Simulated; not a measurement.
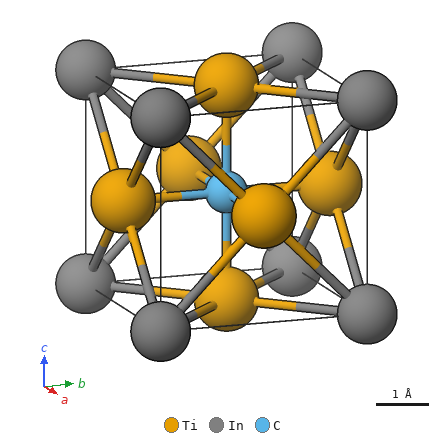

Ball-and-stick representation of a periodic structure, projected slightly off an axis. The parallelepiped is the conventional unit cell. Cell: a = 4.25 Å, b = 4.25 Å, c = 4.25 Å, α = 90.00°, β = 90.00°, γ = 90.00°.

The cell started as a structure listed in the Materials Project. Earlier steps of the study may have refined or changed the cell and positions. The program was used for an electronic-structure calculation on it.

What structure is drawn here?

The material is Ti3InC. Its lattice is primitive cubic, its space group Pm-3m (No. 221). The structure type is cubic antiperovskite. Cell content 3 Ti, 1 In, 1 C; Z = 1. Ti sits among four In and two C in a distorted octahedral arrangement (about 3.0 Å to In, 2.1 Å to C). Each In atom has twelve Ti in a cuboctahedral arrangement at about 3.0 Å around it. C is linked to six Ti in an octahedral arrangement at about 2.1 Å. Not all metal-metal contacts are counted. The bonds build a three-dimensional framework.

Setup: unnamed code, DFT LDA, scalar-relativistic, plane waves, PAW; a 420 eV plane-wave basis, the zone sampled with 8×8×8 points, Gaussian smearing of 0.1 eV, no spin polarisation.

Is it conducting or gapped at this level?

A metal: bands cross the Fermi level.

Give the Bader charge of each element.

Ti +1.11 e; In -1.23 e; C -2.11 e.

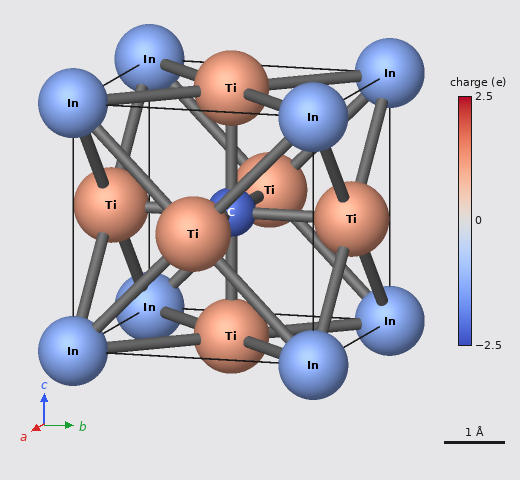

The atoms coloured by those charges. The run's cell of 5 atoms is drawn.

Is this the optimised geometry for these settings?

No. All forces vanish to within 0.01 eV/Å. The pressure is -9.2 GPa, so the cell would contract.

Time and hardware: the LDA single point behind this (5 atoms in its input) took 65 s of wall time on one thread (processor not recorded). The program was a development build.
